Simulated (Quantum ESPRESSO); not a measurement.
Electronic-structure run, with input and output: Be

Be (2 atoms in the cell), computed with Kohn-Sham DFT of a periodic cell, r2SCAN, SG15 PBE 1.2, no spin polarisation (Quantum ESPRESSO 7.5).

The structure derives from an entry of the Crystallography Open Database.

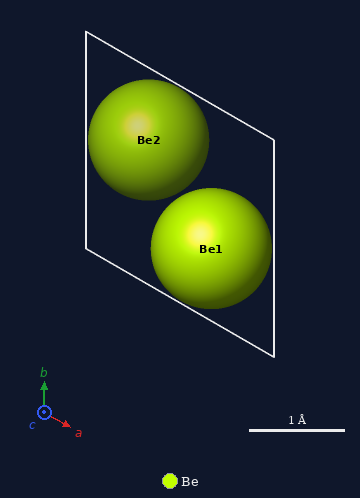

Figure 1. The structure (spheres-only view of the cell of the calculation, along the c axis; atoms are numbered from 1 in the order of the input).

### Summary

- outcome: converged
- space group (tolerance 0.01 Å): P6₃/mmc (194)
- electrons treated: 8
- free energy: −724.6775 eV
- Fermi energy of the self-consistent step: 8.919 eV
- gap on the k-point mesh: none (metallic)
- pressure: −2.36 GPa
- largest force (length of the vector): under 0.001 eV/Å
- hardware: 2 threads of Arm Neoverse V1, 24 GiB of memory available, shared host
- wall time: 70 s (CPU time 2.3 min)
- peak memory: 0.18 GiB

### Remarks

Further notes kept with the run: potentials made for another functional. Notes on the run: SCF correction compared to forces is large. Points of doubt noted for this run: coarse mesh; potentials made for another functional.

### Input file
```
&CONTROL
  calculation = 'scf'
  prefix = 'pwscf'
  outdir = './tmp'
  pseudo_dir = './pseudo'
  tprnfor = .true.
  tstress = .true.
  disk_io = 'low'
/
&SYSTEM
  ibrav = 0
  celldm(1) = 8
  nat = 2
  ntyp = 1
  ecutwfc = 70
  nbnd = 9
  input_dft = 'r2scan'
  occupations = 'smearing'
  smearing = 'fd'
  degauss = 0.00367493
  nosym = .true.
/
&ELECTRONS
  conv_thr = 1d-08
  electron_maxstep = 120
  mixing_beta = 0.5
/
ATOMIC_SPECIES
Be     9.0122 Be_ONCV_PBE-1.2.upf
CELL_PARAMETERS alat
  0.5398238890759   0.0000000000000   0.0000000000000
 -0.2699119445380   0.4675012015169   0.0000000000000
  0.0000000000000   0.0000000000000   0.8466445469855
ATOMIC_POSITIONS crystal
Be     0.6666666667    0.3333333333    0.7500000000
Be     0.3333333333    0.6666666667    0.2500000000
K_POINTS automatic
10 10 6 0 0 0
```

### File pp_density.in
```
&INPUTPP
  prefix = 'pwscf'
  outdir = './tmp'
  filplot = 'density.dat'
  plot_num = 0
/
&PLOT
  nfile = 1
  filepp(1) = 'density.dat'
  iflag = 3
  output_format = 6
  fileout = 'density.cube'
/
```

### File pp_potential.in
```
&INPUTPP
  prefix = 'pwscf'
  outdir = './tmp'
  filplot = 'potential.dat'
  plot_num = 11
/
&PLOT
  nfile = 1
  filepp(1) = 'potential.dat'
  iflag = 3
  output_format = 6
  fileout = 'potential.cube'
/
```

### File pp_elf.in
```
&INPUTPP
  prefix = 'pwscf'
  outdir = './tmp'
  filplot = 'elf.dat'
  plot_num = 8
/
&PLOT
  nfile = 1
  filepp(1) = 'elf.dat'
  iflag = 3
  output_format = 6
  fileout = 'elf.cube'
/
```

### File bands.in
```
&CONTROL
  calculation = 'bands'
  prefix = 'pwscf'
  outdir = './tmp'
  pseudo_dir = './pseudo'
  disk_io = 'low'
  verbosity = 'high'
/
&SYSTEM
  ibrav = 0
  celldm(1) = 8
  nat = 2
  ntyp = 1
  ecutwfc = 70
  nbnd = 9
  input_dft = 'r2scan'
  occupations = 'smearing'
  smearing = 'fd'
  degauss = 0.00367493
  nosym = .true.
/
&ELECTRONS
  conv_thr = 1d-08
  electron_maxstep = 120
  mixing_beta = 0.5
  diago_full_acc = .true.
  startingwfc = 'random'
/
ATOMIC_SPECIES
Be     9.0122 Be_ONCV_PBE-1.2.upf
CELL_PARAMETERS alat
  0.5398238890759   0.0000000000000   0.0000000000000
 -0.2699119445380   0.4675012015169   0.0000000000000
  0.0000000000000   0.0000000000000   0.8466445469855
ATOMIC_POSITIONS crystal
Be     0.6666666667    0.3333333333    0.7500000000
Be     0.3333333333    0.6666666667    0.2500000000
K_POINTS crystal
60
 0.0000000000  0.0000000000  0.0000000000 1
 0.0714285714  0.0000000000  0.0000000000 1
 0.1428571429  0.0000000000  0.0000000000 1
 0.2142857143  0.0000000000  0.0000000000 1
 0.2857142857  0.0000000000  0.0000000000 1
 0.3571428571  0.0000000000  0.0000000000 1
 0.4285714286  0.0000000000  0.0000000000 1
 0.5000000000  0.0000000000  0.0000000000 1
 0.4583333333  0.0833333333  0.0000000000 1
 0.4166666667  0.1666666667  0.0000000000 1
 0.3750000000  0.2500000000  0.0000000000 1
 0.3333333333  0.3333333333  0.0000000000 1
 0.2962962963  0.2962962963  0.0000000000 1
 0.2592592593  0.2592592593  0.0000000000 1
 0.2222222222  0.2222222222  0.0000000000 1
 0.1851851852  0.1851851852  0.0000000000 1
 0.1481481481  0.1481481481  0.0000000000 1
 0.1111111111  0.1111111111  0.0000000000 1
 0.0740740741  0.0740740741  0.0000000000 1
 0.0370370370  0.0370370370  0.0000000000 1
 0.0000000000  0.0000000000  0.0000000000 1
 0.0000000000  0.0000000000  0.1250000000 1
 0.0000000000  0.0000000000  0.2500000000 1
 0.0000000000  0.0000000000  0.3750000000 1
 0.0000000000  0.0000000000  0.5000000000 1
 0.0625000000  0.0000000000  0.5000000000 1
 0.1250000000  0.0000000000  0.5000000000 1
 0.1875000000  0.0000000000  0.5000000000 1
 0.2500000000  0.0000000000  0.5000000000 1
 0.3125000000  0.0000000000  0.5000000000 1
 0.3750000000  0.0000000000  0.5000000000 1
 0.4375000000  0.0000000000  0.5000000000 1
 0.5000000000  0.0000000000  0.5000000000 1
 0.4666666667  0.0666666667  0.5000000000 1
 0.4333333333  0.1333333333  0.5000000000 1
 0.4000000000  0.2000000000  0.5000000000 1
 0.3666666667  0.2666666667  0.5000000000 1
 0.3333333333  0.3333333333  0.5000000000 1
 0.3030303030  0.3030303030  0.5000000000 1
 0.2727272727  0.2727272727  0.5000000000 1
 0.2424242424  0.2424242424  0.5000000000 1
 0.2121212121  0.2121212121  0.5000000000 1
 0.1818181818  0.1818181818  0.5000000000 1
 0.1515151515  0.1515151515  0.5000000000 1
 0.1212121212  0.1212121212  0.5000000000 1
 0.0909090909  0.0909090909  0.5000000000 1
 0.0606060606  0.0606060606  0.5000000000 1
 0.0303030303  0.0303030303  0.5000000000 1
 0.0000000000  0.0000000000  0.5000000000 1
 0.5000000000  0.0000000000  0.5000000000 1
 0.5000000000  0.0000000000  0.4000000000 1
 0.5000000000  0.0000000000  0.3000000000 1
 0.5000000000  0.0000000000  0.2000000000 1
 0.5000000000  0.0000000000  0.1000000000 1
 0.5000000000  0.0000000000  0.0000000000 1
 0.3333333333  0.3333333333  0.0000000000 1
 0.3333333333  0.3333333333  0.1250000000 1
 0.3333333333  0.3333333333  0.2500000000 1
 0.3333333333  0.3333333333  0.3750000000 1
 0.3333333333  0.3333333333  0.5000000000 1
```

Command:
```bash
OMP_NUM_THREADS=1 mpirun -n 2 pw.x -nk 2 -in pw.in > pw.out
OMP_NUM_THREADS=1 mpirun -n 1 pp.x -in pp_density.in > pp_density.out
OMP_NUM_THREADS=1 mpirun -n 1 pp.x -in pp_potential.in > pp_potential.out
OMP_NUM_THREADS=1 mpirun -n 1 pp.x -in pp_elf.in > pp_elf.out
OMP_NUM_THREADS=1 mpirun -n 2 pw.x -nk 2 -in bands.in > bands.out
```

### Output
```
This program is part of the open-source Quantum ESPRESSO suite
     for quantum simulation of materials; please cite
         "P. Giannozzi et al., J. Phys.:Condens. Matter 21 395502 (2009);
         "P. Giannozzi et al., J. Phys.:Condens. Matter 29 465901 (2017);
         "P. Giannozzi et al., J. Chem. Phys. 152 154105 (2020);
          URL
     in publications or presentations arising from this work. More details at

     IMPORTANT: XC functional enforced from input :
     Exchange-correlation= R2SCAN
                           (   0   0   0   0   0 497 498)
     Any further DFT definition will be discarded
     Please, verify this is what you really want

     K-points division:     npool     =       2
     Subspace diagonalization in iterative solution of the eigenvalue problem:
     a serial algorithm will be used

     G-vector sticks info
     --------------------
     sticks:   dense  smooth     PW     G-vecs:    dense   smooth      PW
     Sum         361     361    121                 8689     8689    1797

     Using Slab Decomposition

     bravais-lattice index     =            0
     lattice parameter (alat)  =       8.0000  a.u.
     unit-cell volume          =     109.3971 (a.u.)^3
     number of atoms/cell      =            2
     number of atomic types    =            1
     number of electrons       =         8.00
     number of Kohn-Sham states=            9
     kinetic-energy cutoff     =      70.0000  Ry
     charge density cutoff     =     280.0000  Ry
     scf convergence threshold =      1.0E-08
     mixing beta               =       0.5000
     number of iterations used =            8  plain     mixing
     Exchange-correlation= R2SCAN
                           (   0   0   0   0   0 497 498)

     celldm(1)=   8.000000  celldm(2)=   0.000000  celldm(3)=   0.000000
     celldm(4)=   0.000000  celldm(5)=   0.000000  celldm(6)=   0.000000

     crystal axes: (cart. coord. in units of alat)
               a(1) = (   0.539824   0.000000   0.000000 )
               a(2) = (  -0.269912   0.467501   0.000000 )
               a(3) = (   0.000000   0.000000   0.846645 )

     reciprocal axes: (cart. coord. in units 2 pi/alat)
               b(1) = (  1.852456  1.069516 -0.000000 )
               b(2) = (  0.000000  2.139032  0.000000 )
               b(3) = (  0.000000 -0.000000  1.181133 )

     PseudoPot. # 1 for Be read from file:
     Be_ONCV_PBE-1.2.upf
     Pseudo is Norm-conserving, Zval =  4.0
     Generated using ONCVPSP code by D. R. Hamann
     Using radial grid of  602 points,  4 beta functions with:
                l(1) =   0
                l(2) =   0
                l(3) =   1
                l(4) =   1

     atomic species   valence    mass     pseudopotential
     Be                4.00     9.01220     Be( 1.00)

     No symmetry found

   Cartesian axes

     site n.     atom                  positions (alat units)
         1        Be     tau(   1) = (   0.2699119   0.1558337   0.6349834  )
         2        Be     tau(   2) = (  -0.0000000   0.3116675   0.2116611  )

     number of k points=   304  Fermi-Dirac smearing, width (Ry)=  0.0037

     Number of k-points >= 100: set verbosity='high' to print them.

     Dense  grid:     8689 G-vectors     FFT dimensions: (  24,  24,  40)

     WARNING: libxc functional with ID  497 depends
      on external parameters: check the user_guide of
      QE if you need to modify them or to check their
      default values.

     WARNING: libxc functional with ID  498 depends
      on external parameters: check the user_guide of
      QE if you need to modify them or to check their
      default values.

     Initial potential from superposition of free atoms

     starting charge       7.9502, renormalised to       8.0000
     Starting wfcs are random

     Self-consistent Calculation

     iteration #  1     ecut=    70.00 Ry     beta= 0.50
     Davidson diagonalization with overlap
     ethr =  1.00E-02,  avg # of iterations =  6.9

     total energy              =     -53.23470318 Ry
     estimated scf accuracy    <      35.74758255 Ry

     iteration #  2     ecut=    70.00 Ry     beta= 0.50
     Davidson diagonalization with overlap
     ethr =  1.00E-02,  avg # of iterations =  1.0

     total energy              =     -53.26120240 Ry
     estimated scf accuracy    <       8.83570926 Ry

     iteration #  3     ecut=    70.00 Ry     beta= 0.50
     Davidson diagonalization with overlap
     ethr =  1.00E-02,  avg # of iterations =  1.0

     total energy              =     -53.26276613 Ry
     estimated scf accuracy    <       0.00098090 Ry

     iteration #  4     ecut=    70.00 Ry     beta= 0.50
     Davidson diagonalization with overlap
     ethr =  1.23E-05,  avg # of iterations =  3.9

     total energy              =     -53.26281025 Ry
     estimated scf accuracy    <       0.00022295 Ry

     iteration #  5     ecut=    70.00 Ry     beta= 0.50
     Davidson diagonalization with overlap
     ethr =  2.79E-06,  avg # of iterations =  1.3

     total energy              =     -53.26281305 Ry
     estimated scf accuracy    <       0.00000372 Ry

     iteration #  6     ecut=    70.00 Ry     beta= 0.50
     Davidson diagonalization with overlap
     ethr =  4.65E-08,  avg # of iterations =  1.1

     total energy              =     -53.26281317 Ry
     estimated scf accuracy    <       0.00000083 Ry

     iteration #  7     ecut=    70.00 Ry     beta= 0.50
     Davidson diagonalization with overlap
     ethr =  1.04E-08,  avg # of iterations =  1.0

     total energy              =     -53.26281318 Ry
     estimated scf accuracy    <       0.00000003 Ry

     iteration #  8     ecut=    70.00 Ry     beta= 0.50
     Davidson diagonalization with overlap
     ethr =  3.82E-10,  avg # of iterations =  1.1

     End of self-consistent calculation

     Number of k-points >= 100: set verbosity='high' to print the bands.

     the Fermi energy is     8.9191 ev

!    total energy              =     -53.26281318 Ry
     estimated scf accuracy    <          1.6E-09 Ry
     smearing contrib. (-TS)   =      -0.00014669 Ry
     internal energy E=F+TS    =     -53.26266649 Ry

     The total energy is F=E-TS. E is the sum of the following terms:
     one-electron contribution =     -26.04551671 Ry
     hartree contribution      =       5.58566364 Ry
     xc contribution           =      -8.46147306 Ry
     ewald contribution        =     -24.34134036 Ry

     convergence has been achieved in   8 iterations

     Forces acting on atoms (cartesian axes, Ry/au):

     atom    1 type  1   force =    -0.00000001   -0.00000002    0.00000007
     atom    2 type  1   force =     0.00000001    0.00000002   -0.00000007

     Total force =     0.000000     Total SCF correction =     0.000000
     SCF correction compared to forces is large: reduce conv_thr to get better values

     Computing stress (Cartesian axis) and pressure

          total   stress  (Ry/bohr**3)                   (kbar)     P=      -23.57
  -0.00009250  -0.00000000   0.00000000          -13.61       -0.00        0.00
  -0.00000000  -0.00009250  -0.00000000           -0.00      -13.61       -0.00
   0.00000000  -0.00000000  -0.00029569            0.00       -0.00      -43.50

=------------------------------------------------------------------------------=
   JOB DONE.
=------------------------------------------------------------------------------=
```

### File pp_density.out
```
This program is part of the open-source Quantum ESPRESSO suite
     for quantum simulation of materials; please cite
         "P. Giannozzi et al., J. Phys.:Condens. Matter 21 395502 (2009);
         "P. Giannozzi et al., J. Phys.:Condens. Matter 29 465901 (2017);
         "P. Giannozzi et al., J. Chem. Phys. 152 154105 (2020);
          URL
     in publications or presentations arising from this work. More details at

     ./tmp/pwscf.save/

     WARNING: libxc functional with ID  497 depends
      on external parameters: check the user_guide of
      QE if you need to modify them or to check their
      default values.

     WARNING: libxc functional with ID  498 depends
      on external parameters: check the user_guide of
      QE if you need to modify them or to check their
      default values.

     IMPORTANT: XC functional enforced from input :
     Exchange-correlation= R2SCAN
                           (   0   0   0   0   0 497 498)
     Any further DFT definition will be discarded
     Please, verify this is what you really want

     G-vector sticks info
     --------------------
     sticks:   dense  smooth     PW     G-vecs:    dense   smooth      PW
     Sum         361     361    121                 8689     8689    1797

     Using Slab Decomposition

     Reading meta-gga kinetic term

     Calling punch_plot, plot_num =   0
     Writing data to file  density.dat
     Reading data from file  density.dat

     Writing data to be plotted to file density.cube
     Plot Type: 3D                     Output format: Gaussian cube

=------------------------------------------------------------------------------=
   JOB DONE.
=------------------------------------------------------------------------------=
```

### File pp_potential.out
```
This program is part of the open-source Quantum ESPRESSO suite
     for quantum simulation of materials; please cite
         "P. Giannozzi et al., J. Phys.:Condens. Matter 21 395502 (2009);
         "P. Giannozzi et al., J. Phys.:Condens. Matter 29 465901 (2017);
         "P. Giannozzi et al., J. Chem. Phys. 152 154105 (2020);
          URL
     in publications or presentations arising from this work. More details at

     ./tmp/pwscf.save/

     WARNING: libxc functional with ID  497 depends
      on external parameters: check the user_guide of
      QE if you need to modify them or to check their
      default values.

     WARNING: libxc functional with ID  498 depends
      on external parameters: check the user_guide of
      QE if you need to modify them or to check their
      default values.

     IMPORTANT: XC functional enforced from input :
     Exchange-correlation= R2SCAN
                           (   0   0   0   0   0 497 498)
     Any further DFT definition will be discarded
     Please, verify this is what you really want

     G-vector sticks info
     --------------------
     sticks:   dense  smooth     PW     G-vecs:    dense   smooth      PW
     Sum         361     361    121                 8689     8689    1797

     Using Slab Decomposition

     Reading meta-gga kinetic term

     Calling punch_plot, plot_num =  11
     Writing data to file  potential.dat
     Reading data from file  potential.dat

     Writing data to be plotted to file potential.cube
     Plot Type: 3D                     Output format: Gaussian cube

=------------------------------------------------------------------------------=
   JOB DONE.
=------------------------------------------------------------------------------=
```

### File pp_elf.out
```
This program is part of the open-source Quantum ESPRESSO suite
     for quantum simulation of materials; please cite
         "P. Giannozzi et al., J. Phys.:Condens. Matter 21 395502 (2009);
         "P. Giannozzi et al., J. Phys.:Condens. Matter 29 465901 (2017);
         "P. Giannozzi et al., J. Chem. Phys. 152 154105 (2020);
          URL
     in publications or presentations arising from this work. More details at

     ./tmp/pwscf.save/

     WARNING: libxc functional with ID  497 depends
      on external parameters: check the user_guide of
      QE if you need to modify them or to check their
      default values.

     WARNING: libxc functional with ID  498 depends
      on external parameters: check the user_guide of
      QE if you need to modify them or to check their
      default values.

     IMPORTANT: XC functional enforced from input :
     Exchange-correlation= R2SCAN
                           (   0   0   0   0   0 497 498)
     Any further DFT definition will be discarded
     Please, verify this is what you really want

     G-vector sticks info
     --------------------
     sticks:   dense  smooth     PW     G-vecs:    dense   smooth      PW
     Sum         361     361    121                 8689     8689    1797

     Using Slab Decomposition

     Reading meta-gga kinetic term

     Calling punch_plot, plot_num =   8
     Message from routine do_elf_kin:
     elf/kin + US not fully implemented
     Writing data to file  elf.dat
     Reading data from file  elf.dat

     Writing data to be plotted to file elf.cube
     Plot Type: 3D                     Output format: Gaussian cube

=------------------------------------------------------------------------------=
   JOB DONE.
=------------------------------------------------------------------------------=
```

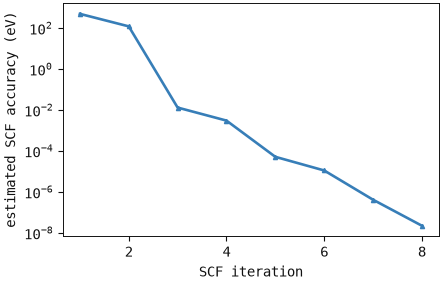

Figure 2. Convergence of the self-consistent field: estimated SCF accuracy against the iteration. The field takes 8 iterations in all.
